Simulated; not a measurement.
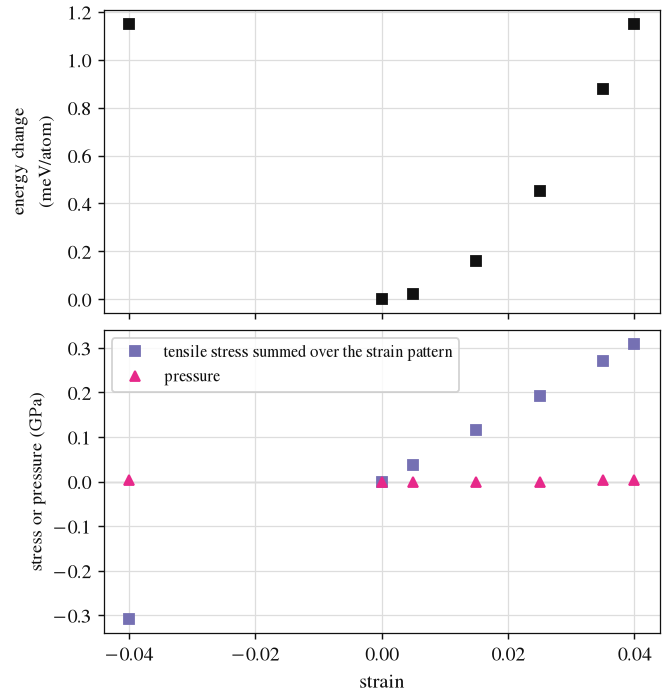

Plotted: energy change, tensile stress summed over the strain pattern and pressure against strain for KCaCl₃, space group Pm-3m (No. 221).

Structure:
```
CELL_PARAMETERS angstrom
5.30577 0.00000 0.00000
0.00000 5.30577 0.00000
0.00000 0.00000 5.30577
ATOMIC_POSITIONS crystal
K 0.00000 0.00000 0.00000
Ca 0.50000 0.50000 0.50000
Cl 0.00000 0.50000 0.50000
Cl 0.50000 0.00000 0.50000
Cl 0.50000 0.50000 0.00000
```

Computed with an electronic-structure code: homogeneous strain of a crystal along one Voigt pattern with engineering shear, fractional coordinates fixed, by plane-wave density functional theory with PAW datasets, free energies less that of the undisturbed cell, pressure positive in compression; scalar-relativistic. Level: PBEsol, no spin polarisation.

wave cutoff 420 eV; k mesh 4×4×4; occupations Gaussian; smearing width 0.05 eV; k shift (0, 0, 0) (mesh steps); start relaxed; strain pattern (0, 0, 0, 0, 0, 1) (xx yy zz yz xz xy with engineering shear).

The points at strain −0.03, −0.01, 0.02 and 0.04 follow from computed ones by symmetry.

The points at strain −0.030, −0.020, −0.010, 0.010, 0.020 and 0.030 are left out of the plot. What values does the calculation give there?

```
strain  energy change (meV/atom)  tensile stress summed over the strain pattern (GPa)  pressure (GPa)
-0.030                      0.64                                               -0.231           0.001
-0.020                      0.29                                               -0.154          -0.001
-0.010                      0.07                                               -0.077          -0.002
 0.010                      0.07                                                0.077          -0.002
 0.020                      0.29                                                0.154          -0.001
 0.030                      0.64                                                0.231           0.001
```

Cost: 9 of the runs behind this (PBEsol single point; inputs of 5 atoms) needed 13 to 21 s of wall time each (median 16 s), on one thread of Intel Xeon at 2.5 GHz (Skylake/Cascade Lake). Launch command: `dft run input.yaml --threads 1 --pin off --max-ram 2560MiB --backend cpu --events-out ev --progress --plain --runs-dir out`. The hosts were shared with other jobs. The program was a development build.
